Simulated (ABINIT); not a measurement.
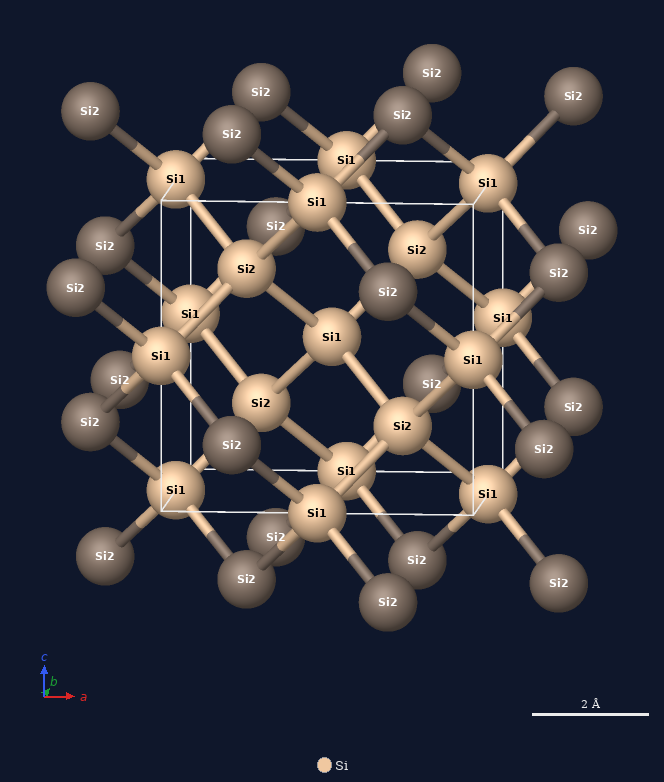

Fig. 1: The structure as given in the input (ball-and-stick view of the cell 4 times as large as that of the calculation, set on its symmetry axes, seen at an oblique angle; neighbours outside the cell are drawn fainter; atoms are numbered from 1 in the order of the input). An atom can appear more than once, as a periodic image. Near neighbours in the periodic cell (some may lie outside the picture): Si has 4 Si at 2.36 Å.

**Dielectric calculation of Si (part 1 of 2)**

Si (Fd-3m, 2 atoms in the cell), computed with Kohn-Sham DFT of a periodic cell, PBE, PseudoDojo NC SR PBE v0.4.1 standard, no spin polarisation (ABINIT 10.8.3).

The structure derives from a Materials Project entry.

### What the program printed
```
.Version 10.8.3 of ABINIT
 DATASET    1 : space group Fd -3 m (#227); Bravais cF (face-center cubic)
================================================================================
 Values of the parameters that define the memory need for DATASET  1.
     intxc =       0    ionmov =       0      iscf =       7    lmnmax =       6
     lnmax =       6     mgfft =      27  mpssoang =       3    mqgrid =    3001
     natom =       2  nloc_mem =       1    nspden =       1   nspinor =       1
    nsppol =       1      nsym =      48    n1xccc =    2501    ntypat =       1
    occopt =       1   xclevel =       2
       mpw =         687          nfft =       19683          nkpt =          10
================================================================================
================================================================================

 DATASET    2 : space group Fd -3 m (#227); Bravais cF (face-center cubic)
================================================================================
 Values of the parameters that define the memory need for DATASET  2 (RF).
     intxc =       0      iscf =      -3    lmnmax =       6     lnmax =       6
     mgfft =      27  mpssoang =       3    mqgrid =    3001     natom =       2
  nloc_mem =       1    nspden =       1   nspinor =       1    nsppol =       1
      nsym =      48    n1xccc =    2501    ntypat =       1    occopt =       1
   xclevel =       2
      nfft =       19683          nkpt =         128
================================================================================
================================================================================

 DATASET    3 : space group Fd -3 m (#227); Bravais cF (face-center cubic)
================================================================================
 Values of the parameters that define the memory need for DATASET  3 (RF).
     intxc =       0      iscf =       7    lmnmax =       6     lnmax =       6
     mgfft =      27  mpssoang =       3    mqgrid =    3001     natom =       2
  nloc_mem =       1    nspden =       1   nspinor =       1    nsppol =       1
      nsym =      48    n1xccc =    2501    ntypat =       1    occopt =       1
   xclevel =       2
      nfft =       19683          nkpt =         128
================================================================================
================================================================================

--------------------------------------------------------------------------------
------------- Echo of variables that govern the present computation ------------
--------------------------------------------------------------------------------
 -outvars: echo values of preprocessed input variables --------
            acell      7.2740828278E+00  7.2740828278E+00  7.2740828278E+00 Bohr
              amu      2.80855000E+01
           diemac      6.00000000E+00
             ecut      1.40000000E+01 Hartree
           getddk1          0
           getddk2          0
           getddk3          2
           getwfk1          0
           getwfk2          1
           getwfk3          1
             iscf1          7
             iscf2         -3
             iscf3          7
              ixc          11
           jdtset        1    2    3
                       outvar_i_n : Printing only first  50 k-points.
           kptopt1          1
           kptopt2          2
           kptopt3          2
         kptrlatt        4   -4    4     -4    4    4     -4   -4    4
          kptrlen      4.11484264E+01
            natom           2
            nband1          4
            nband2          4
            nband3          4
           ndtset           3
            ngfft          27      27      27
             nkpt1         10
             nkpt2        128
             nkpt3        128
             nqpt1          0
             nqpt2          1
             nqpt3          1
            nstep          80
             nsym          48
           ntypat           1
        optdriver1          0
        optdriver2          1
        optdriver3          1
           prtden           0
        prtebands           0
           prteig           0
            prtwf1          1
            prtwf2          1
            prtwf3          0
           rfelfd1          0
           rfelfd2          2
           rfelfd3          3
            rprim      0.0000000000E+00  7.0710678120E-01  7.0710678120E-01
                       7.0710678120E-01  0.0000000000E+00  7.0710678120E-01
                       7.0710678120E-01  7.0710678120E-01  0.0000000000E+00
           shiftk      5.00000000E-01  5.00000000E-01  5.00000000E-01
          spgroup         227
           tolvrs1     1.00000000E-15
           tolvrs2     0.00000000E+00
           tolvrs3     1.00000000E-08
           tolwfr1     0.00000000E+00
           tolwfr2     1.00000000E-18
           tolwfr3     0.00000000E+00
            typat      1  1
                       outvars : Printing only first  50 k-points.
           xangst      2.7218511847E+00  2.7218511847E+00  2.7218511847E+00
                       4.0827767770E+00  4.0827767770E+00  4.0827767770E+00
            xcart      5.1435532945E+00  5.1435532945E+00  5.1435532945E+00
                       7.7153299418E+00  7.7153299418E+00  7.7153299418E+00
             xred      5.0000000000E-01  5.0000000000E-01  5.0000000000E-01
                       7.5000000000E-01  7.5000000000E-01  7.5000000000E-01
            znucl       14.00000

================================================================================

 chkinp: Checking input parameters for consistency, jdtset=   1.

 chkinp: Checking input parameters for consistency, jdtset=   2.

 chkinp: Checking input parameters for consistency, jdtset=   3.

================================================================================
== DATASET  1 ==================================================================

--- !DatasetInfo
iteration_state: {dtset: 1, }
dimensions: {natom: 2, nkpt: 10, mband: 4, nsppol: 1, nspinor: 1, nspden: 1, mpw: 687, }
cutoff_energies: {ecut:  14.0, pawecutdg:  -1.0, }
electrons: {nelect:   8.00000000E+00, charge:   0.00000000E+00, occopt:   1.00000000E+00, tsmear:   1.00000000E-02, }
meta: {optdriver: 0, ionmov: 0, optcell: 0, iscf: 7, paral_kgb: 0, }
...

 Exchange-correlation functional for the present dataset will be:
  GGA: Perdew-Burke-Ernzerhof functional - ixc=11
  J.P.Perdew, K.Burke, M.Ernzerhof, PRL 77, 3865 (1996)

 Real(R)+Recip(G) space primitive vectors, cartesian coordinates (Bohr,Bohr^-1):
 R(1)=  0.0000000  5.1435533  5.1435533  G(1)= -0.0972091  0.0972091  0.0972091
 R(2)=  5.1435533  0.0000000  5.1435533  G(2)=  0.0972091 -0.0972091  0.0972091
 R(3)=  5.1435533  5.1435533  0.0000000  G(3)=  0.0972091  0.0972091 -0.0972091
 Unit cell volume ucvol=  2.7215714E+02 bohr^3
 Angles (23,13,12)=  6.00000000E+01  6.00000000E+01  6.00000000E+01 degrees

 getcut: wavevector=  0.0000  0.0000  0.0000  ngfft=  27  27  27
         ecut(hartree)=     14.000   => boxcut(ratio)=   2.12524

--- Pseudopotential description ------------------------------------------------
- pspini: atom type   1  psp file is ./Si.upf
  14.00000   4.00000  171031                  znucl, zion, pspdat
12 -101130 2 -1 1510                          pspcod,pspxc,lmax,lloc,mmax
     nproj     2     2     2

   1.49491450E+02                                ecore*ucvol(ha*bohr**3)
--------------------------------------------------------------------------------

================================================================================

--- !BeginCycle
iteration_state: {dtset: 1, }
solver: {iscf: 7, nstep: 80, nline: 4, wfoptalg: 0, }
tolerances: {tolvrs: 1.00E-15, }
...

     iter   Etot(hartree)      deltaE(h)  residm     vres2
 ETOT  1  -8.4576710545541    -8.458E+00 2.122E-02 4.589E+00
 ETOT  2  -8.4622329934708    -4.562E-03 3.248E-06 4.217E-02
 ETOT  3  -8.4622451413300    -1.215E-05 7.226E-08 4.391E-04
 ETOT  4  -8.4622452190415    -7.771E-08 3.246E-10 1.380E-05
 ETOT  5  -8.4622452212790    -2.238E-09 1.756E-11 1.919E-07
 ETOT  6  -8.4622452212947    -1.570E-11 9.507E-14 2.220E-09
 ETOT  7  -8.4622452212949    -2.380E-13 3.200E-15 2.023E-11
 ETOT  8  -8.4622452212950    -7.638E-14 2.760E-17 1.280E-13
 ETOT  9  -8.4622452212950     4.441E-14 4.658E-19 4.603E-16

 At SCF step    9       vres2   =  4.60E-16 < tolvrs=  1.00E-15 =>converged.

 Cartesian components of stress tensor (hartree/bohr^3)
  sigma(1 1)= -4.11057003E-05  sigma(3 2)=  0.00000000E+00
  sigma(2 2)= -4.11057003E-05  sigma(3 1)=  0.00000000E+00
  sigma(3 3)= -4.11057003E-05  sigma(2 1)=  0.00000000E+00

--- !ResultsGS
iteration_state: {dtset: 1, }
comment   : Summary of ground state results
lattice_vectors:
- [  0.0000000,   5.1435533,   5.1435533, ]
- [  5.1435533,   0.0000000,   5.1435533, ]
- [  5.1435533,   5.1435533,   0.0000000, ]
lattice_lengths: [   7.27408,    7.27408,    7.27408, ]
lattice_angles: [ 60.000,  60.000,  60.000, ] # degrees, (23, 13, 12)
lattice_volume:   2.7215714E+02
convergence: {deltae:  4.441E-14, res2:  4.603E-16, residm:  4.658E-19, diffor: null, }
etotal    :  -8.46224522E+00
entropy   :   0.00000000E+00
fermie    :   1.47012929E-01
cartesian_stress_tensor: # hartree/bohr^3
- [ -4.11057003E-05,   0.00000000E+00,   0.00000000E+00, ]
- [  0.00000000E+00,  -4.11057003E-05,   0.00000000E+00, ]
- [  0.00000000E+00,   0.00000000E+00,  -4.11057003E-05, ]
pressure_GPa:   1.2094E+00
xred      :
- [  5.0000E-01,   5.0000E-01,   5.0000E-01, Si]
- [  7.5000E-01,   7.5000E-01,   7.5000E-01, Si]
cartesian_forces: # hartree/bohr
- [  7.15721347E-31,  -1.94267223E-30,   1.32919679E-30, ]
- [ -7.15721347E-31,   1.94267223E-30,  -1.32919679E-30, ]
force_length_stats: {min:   2.46028383E-30, max:   2.46028383E-30, mean:   2.46028383E-30, }
...

 Integrated electronic density in atomic spheres:
 ------------------------------------------------
 Atom  Sphere_radius  Integrated_density
    1        2.00000          1.79390287
    2        2.00000          1.74799916
================================================================================

 ----iterations are completed or convergence reached----

 Mean square residual over all n,k,spin=   99.999E-21; max=  46.580E-20
 reduced coordinates (array xred) for    2 atoms
       0.500000000000      0.500000000000      0.500000000000
       0.750000000000      0.750000000000      0.750000000000
 rms dE/dt=  9.9042E-30; max dE/dt=  1.6829E-29; dE/dt below (all hartree)
    1      -0.000000000000     -0.000000000000      0.000000000000
    2      -0.000000000000      0.000000000000     -0.000000000000

 cartesian coordinates (angstrom) at end:
    1      2.72185118469323     2.72185118469323     2.72185118469323
    2      4.08277677703985     4.08277677703985     4.08277677703985

 cartesian forces (hartree/bohr) at end:
    1      0.00000000000000    -0.00000000000000     0.00000000000000
    2     -0.00000000000000     0.00000000000000    -0.00000000000000
 frms,max,avg= 1.4204455E-30 1.9426722E-30   0.000E+00  0.000E+00  0.000E+00 h/b

 cartesian forces (eV/Angstrom) at end:
    1      0.00000000000000    -0.00000000000000     0.00000000000000
    2     -0.00000000000000     0.00000000000000    -0.00000000000000
 frms,max,avg= 7.3042246E-29 9.9896222E-29   0.000E+00  0.000E+00  0.000E+00 e/A
 length scales=  7.274082827800  7.274082827800  7.274082827800 bohr
              =  3.849278860081  3.849278860081  3.849278860081 angstroms
 Fermi (or HOMO) energy (hartree) =   0.14701   Average Vxc (hartree)=  -0.34039
 Eigenvalues (hartree) for nkpt=  10  k points:
 kpt#   1, nband=  4, wtk=  0.09375, kpt= -0.1250 -0.2500  0.0000 (reduced coord)
  -0.25325    0.03912    0.10939    0.11202
 prteigrs : prtvol=0 or 1, do not print more k-points.

--- !EnergyTerms
iteration_state     : {dtset: 1, }
comment             : Components of total free energy in Hartree
kinetic             :  3.05981835920842E+00
hartree             :  5.50944479569734E-01
xc                  : -3.08789516163441E+00
Ewald energy        : -8.37832950983799E+00
psp_core            :  5.49283591482567E-01
local_psp           : -2.30754468853945E+00
non_local_psp       :  1.15147770845617E+00
total_energy        : -8.46224522129495E+00
total_energy_eV     : -2.30269423224864E+02
band_energy         : -2.23224916683384E-01
...

 Cartesian components of stress tensor (hartree/bohr^3)
  sigma(1 1)= -4.11057003E-05  sigma(3 2)=  0.00000000E+00
  sigma(2 2)= -4.11057003E-05  sigma(3 1)=  0.00000000E+00
  sigma(3 3)= -4.11057003E-05  sigma(2 1)=  0.00000000E+00

-Cartesian components of stress tensor (GPa)         [Pressure=  1.2094E+00 GPa]
- sigma(1 1)= -1.20937146E+00  sigma(3 2)=  0.00000000E+00
- sigma(2 2)= -1.20937146E+00  sigma(3 1)=  0.00000000E+00
- sigma(3 3)= -1.20937146E+00  sigma(2 1)=  0.00000000E+00

================================================================================
== DATASET  2 ==================================================================

--- !DatasetInfo
iteration_state: {dtset: 2, }
dimensions: {natom: 2, nkpt: 128, mband: 4, nsppol: 1, nspinor: 1, nspden: 1, mpw: 687, }
cutoff_energies: {ecut:  14.0, pawecutdg:  -1.0, }
electrons: {nelect:   8.00000000E+00, charge:   0.00000000E+00, occopt:   1.00000000E+00, tsmear:   1.00000000E-02, }
meta: {optdriver: 1, rfelfd: 2, }
...

 mkfilename : getwfk/=0, take file _WFK from output of DATASET   1.

 Exchange-correlation functional for the present dataset will be:
  GGA: Perdew-Burke-Ernzerhof functional - ixc=11
  J.P.Perdew, K.Burke, M.Ernzerhof, PRL 77, 3865 (1996)

 Real(R)+Recip(G) space primitive vectors, cartesian coordinates (Bohr,Bohr^-1):
 R(1)=  0.0000000  5.1435533  5.1435533  G(1)= -0.0972091  0.0972091  0.0972091
 R(2)=  5.1435533  0.0000000  5.1435533  G(2)=  0.0972091 -0.0972091  0.0972091
 R(3)=  5.1435533  5.1435533  0.0000000  G(3)=  0.0972091  0.0972091 -0.0972091
 Unit cell volume ucvol=  2.7215714E+02 bohr^3
 Angles (23,13,12)=  6.00000000E+01  6.00000000E+01  6.00000000E+01 degrees
 setup1 : take into account q-point for computing boxcut.

 getcut: wavevector=  0.0000  0.0000  0.0000  ngfft=  27  27  27
         ecut(hartree)=     14.000   => boxcut(ratio)=   2.12524
--------------------------------------------------------------------------------

 ==>  initialize data related to q vector <==

 The list of irreducible perturbations for this q vector is:
    1)    idir= 1    ipert=   3
    2)    idir= 2    ipert=   3
    3)    idir= 3    ipert=   3

================================================================================

--------------------------------------------------------------------------------
 Perturbation wavevector (in red.coord.)   0.000000  0.000000  0.000000
 Perturbation : derivative vs k along direction   1
 The set of symmetries contains only one element for this perturbation.
 symkpt : not enough symmetry to change the number of k points.
```
